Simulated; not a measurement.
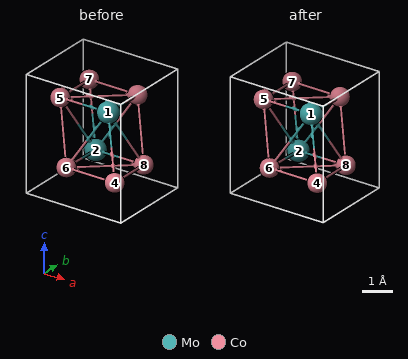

The structure of crystalline Co3Mo (set up in P6_3/mmc) before (left) and after (right) a relaxation, at one scale.

A ball-and-stick model of the cell of the calculation, seen slightly off an axis.

The run lets cell and atoms move.

Method: Kohn-Sham DFT of a periodic cell, PBEsol, built-in PAW.

Input file:
```yaml
crystal:
  lattice:
    - [5.1245, 0.0, 0.0]
    - [-2.56225, 4.4379471817, 0.0]
    - [0.0, 0.0, 4.1125]
  atoms:
    - { symbol: Mo, position: [0.6666666667, 0.3333333333, 0.75], spin: 1.0 }
    - { symbol: Mo, position: [0.3333333333, 0.6666666667, 0.25], spin: 1.0 }
    - { symbol: Co, position: [0.6745999999, 0.8372999999, 0.75], spin: 2.0 }
    - { symbol: Co, position: [0.8372999999, 0.1627000001, 0.25], spin: 2.0 }
    - { symbol: Co, position: [0.1627000001, 0.3254000001, 0.75], spin: 2.0 }
    - { symbol: Co, position: [0.3254000001, 0.1627000001, 0.25], spin: 2.0 }
    - { symbol: Co, position: [0.1627000001, 0.8372999999, 0.75], spin: 2.0 }
    - { symbol: Co, position: [0.8372999999, 0.6745999999, 0.25], spin: 2.0 }
hamiltonian:
  xc: pbesol
  pseudopotentials: { kind: paw }
magnetization:
  spin_polarized: true
kpoints:
  mp_grid: { grid: [6, 6, 7] }
scf:
  occupations: { method: fermi_dirac, width: 0.05 }
output:
  forces: true
  stress: true
  eigenvalues: true
relax:
  f_tol: 0.01
  max_steps: 40
  cell: { stress_tol: 0.05 }
```

Run as
```bash
dft run input.yaml --threads 4 --pin off --max-ram 11264MiB --backend cpu --events-out ev --progress --plain --runs-dir out
```

Q: What changed between the two?

A: The energy falls by 0.225 eV per cell of the calculation in 4 accepted moves (6 points after the start). Largest force component: 0.073 eV/Å at the start, under 0.0001 eV/Å at the end. The pressure goes from −13.79 to −0.01 GPa. At 2 points the geometry stayed and the basis and grid were re-selected for the new cell (energy shift of 3.3 meV per cell of the calculation at most each time). The largest moves relative to the cell, 0.007 Å, are those of Co atoms. Mo stays in place. The drawn cell changes as follows: a 5.125 → 5.038 Å (−1.7 %), b 5.124 → 5.038 Å (−1.7 %), c 4.112 → 4.031 Å (−2.0 %); the volume changes by −5.2 %. Near-neighbour distances that change, for instance: Co–Co 2.501 → 2.446 Å, Co–Co 2.513 → 2.461 Å, Co–Mo 2.554 → 2.510 Å, Co–Co 2.623 → 2.592 Å. The space group stays P6_3/mmc (No. 194). The program noted that the starting moments weren't kept. The run took 24 s on 4 threads of AMD EPYC 9R45 96-Core Processor (Zen 5), on a shared host, peak memory 0.83 GiB.
